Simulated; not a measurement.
A series of calculations on TaRu

## 1. Relaxation

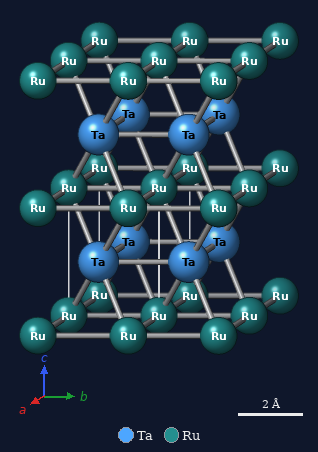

Starting structure of solid TaRu (set up in Cmmm) (coarse preliminary run). A ball-and-stick model of the cell of the calculation, repeated 2 × 2 × 2 with one cell outlined, seen slightly off an axis.

The calculation used DFT PBEsol, scalar-relativistic, plane waves, PAW.

Input
```yaml
crystal:
  lattice:
    - [1.654122, -2.341613, 0.0]
    - [1.654122, 2.341613, 0.0]
    - [0.0, 0.0, 4.162423]
  atoms:
    - { symbol: Ta, position: [0.5, 0.5, 0.5] }
    - { symbol: Ru, position: [0.0, 0.0, 0.0] }
basis:
  ecutwfc: 420
kpoints:
  mp_grid: { grid: [8, 8, 6] }
hamiltonian:
  xc: pbesol
scf:
  occupations: { method: gaussian, width: 0.1 }
output:
  forces: true
  stress: true
  eigenvalues: true
relax:
  adjacent_minimum: "off"
  f_tol: 0.05
  max_steps: 80
  cell: { stress_tol: 0.5 }
```

Command:
```bash
dft run input.yaml --threads 2 --pin off --max-ram 5120MiB --backend cpu --events-out ev --progress --plain --runs-dir out
```

Question: What does the optimiser find from here?

Answer: After 2 accepted moves (4 points after the start) the energy has fallen by 33.6 meV per cell of the calculation. All forces vanish by symmetry, so only the cell relaxes. Pressure: −8.74 GPa at the start and 0.08 GPa at the end. The line search rejected the trial step at point 1 of the run, counted from 0. The SCF was repeated once at an unchanged geometry on a basis and grid sized afresh for the cell, which shifted the energy by 0.4 meV per cell of the calculation at most. The atoms keep their places relative to the cell (all moves are under 0.005 Å). The drawn cell changes as follows: a = b 2.867 → 2.823 Å (−1.5 %), c 4.162 → 4.121 Å (−1.0 %), γ 109.5° → 108.9°; the volume changes by −3.7 %. Some distances before and after: Ta1–Ru2 3.133 → 3.086 Å, Ta1–Ta1 2.867 → 2.823 Å, Ru2–Ru2 2.867 → 2.823 Å, Ta1–Ta1 (another image) 3.308 → 3.281 Å. The space group stays Cmmm (No. 65). Cost: 6.3 s on 2 threads of Intel(R) Xeon(R) Platinum 8375C CPU @ 2.90GHz (Ice Lake), on a shared host, peak memory 0.43 GiB.

History of the run:

| step | E − E(0), meV/atom | pressure, GPa | volume, Å³/atom | note |
| --- | --- | --- | --- | --- |
| 0 | 0.00 | -8.74 | 16.122 |  |
| 1 | 36.87 | 18.82 | 14.574 | rejected |
| 2 | -16.73 | -0.98 | 15.599 |  |
| 3 | -16.97 | 0.08 | 15.534 |  |
| 4 | -16.78 | 0.08 | 15.534 | same geometry, new basis |

The end point in the same view:

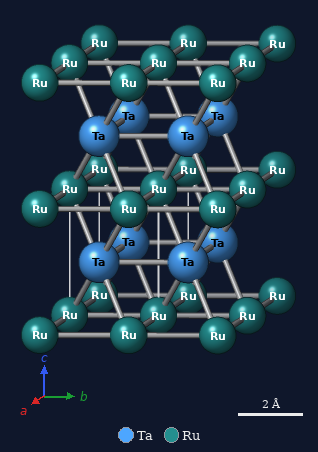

## 2. Relaxation

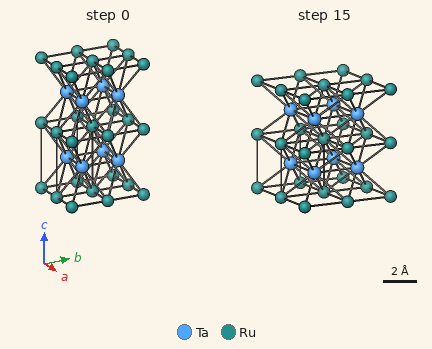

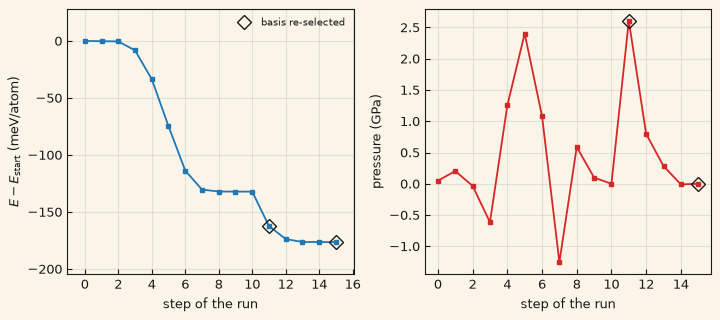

First and last geometry of a relaxation of a crystal of TaRu (set up in Cmmm), with the history of the run. Style: ball-and-stick. Shown: the cell of the calculation, repeated 2 × 2 × 2 with one cell outlined, slightly off an axis.

All numbers below come from DFT PBEsol, scalar-relativistic, plane waves, PAW.

Input file:
```yaml
crystal:
  lattice:
    - [1.640545201, -2.2977290999, 0.0]
    - [1.640545201, 2.2977290999, 0.0]
    - [0.0, 0.0, 4.1208539353]
  atoms:
    - { symbol: Ta, position: [0.5, 0.5, 0.5] }
    - { symbol: Ru, position: [0.0, 0.0, 0.0] }
basis:
  ecutwfc: 420
kpoints:
  mp_grid: { grid: [16, 16, 10] }
hamiltonian:
  xc: pbesol
scf:
  occupations: { method: gaussian, width: 0.1 }
output:
  forces: true
  stress: true
  eigenvalues: true
  write_density: true
  write_potential: true
  elf: true
  volumetric_format: npy
relax:
  adjacent_minimum: "off"
  f_tol: 0.005
  max_steps: 80
  cell: { stress_tol: 0.05 }
```

Run as
```bash
dft run input.yaml --threads 2 --pin off --max-ram 5120MiB --backend cpu --events-out ev --progress --plain --runs-dir out
```

**What do the curves and the structures tell?**

It converged. After 13 accepted moves (15 points after the start) the energy has fallen by 176 meV per atom. All forces vanish by symmetry, so only the cell relaxes. Pressure: 0.05 GPa at the start and 0.00 GPa at the end. The SCF was repeated twice at an unchanged geometry on a basis and grid sized afresh for the cell, which shifted the energy by 30.2 meV per atom at most. No atom moves by more than 0.005 Å relative to the cell. Cell: a = b 2.823 → 3.024 Å (+7.1 %), c 4.121 → 3.390 Å (−17.7 %), γ 108.9° → 90.0°. Volume −0.2 %. Among the contacts that change: Ta1–Ta1 3.281 → 4.275 Å, Ta1–Ta1 (another image) 4.121 → 3.390 Å, Ta1–Ru2 3.086 → 2.729 Å, Ta1–Ta1 (another image) 2.823 → 3.024 Å. The space group (tolerance 0.01 Å) goes from Cmmm (No. 65) to P4/mmm (No. 123).

## 3. Scan

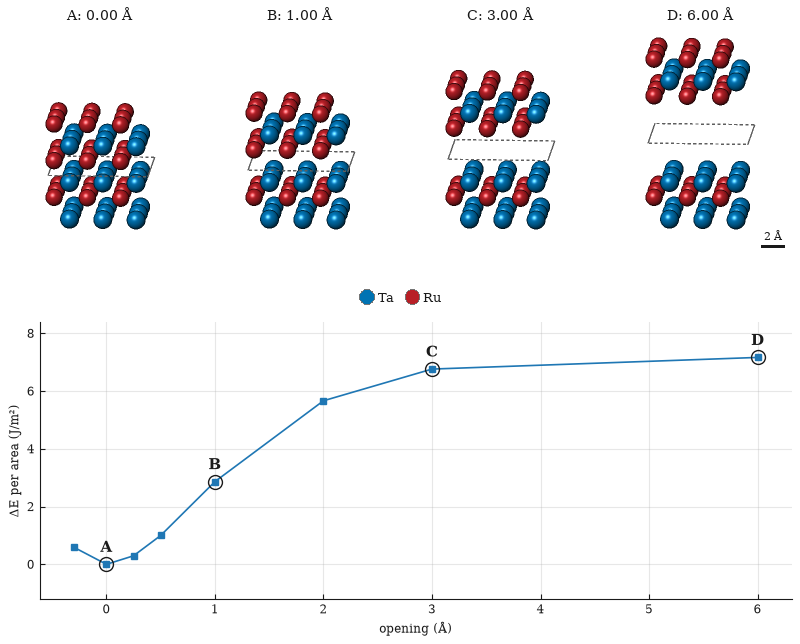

A scan of crystalline TaRu (Cmmm): the crystal is pulled apart rigidly along the normal of the (0 0 1) plane of the conventional cell, at a cut between a plane of Ta below and one of Ru above, 1.69 Å apart. One cut stands in each cell, which starts 10.2 Å high; nothing is relaxed, and the dashed outline marks the cut. The lettered frames are marked on the plot. A spheres-only model of the layers on both sides of the cut, seen from the side, nearly along the cut plane.

Computed with DFT PBEsol, scalar-relativistic, plane waves, PAW. Set-up: plane-wave cutoff 420 eV; k-point mesh 19 × 19 × 6; occupations gaussian; smearing width 0.15 eV; no spin polarisation. Energies (free energies at the smearing named) are counted from the relaxed crystal.

**Read off the main features of the energy profile.**

At the widest opening, 6.00 Å, the energy has risen by 7.16 J/m², and it is still rising, so the work of separation is somewhat larger. The steepest rise lies between 0.50 Å and 1.00 Å, with a mean traction of about 37 GPa. Pressing the cut together by 0.30 Å costs 0.59 J/m².

The computed points:

| opening (Å) | ΔE per area (J/m²) |
| --- | --- |
| −0.30 | 0.59 |
| 0.00 | 0.00 |
| 0.25 | 0.30 |
| 0.50 | 1.00 |
| 1.00 | 2.86 |
| 2.00 | 5.66 |
| 3.00 | 6.76 |
| 6.00 | 7.16 |
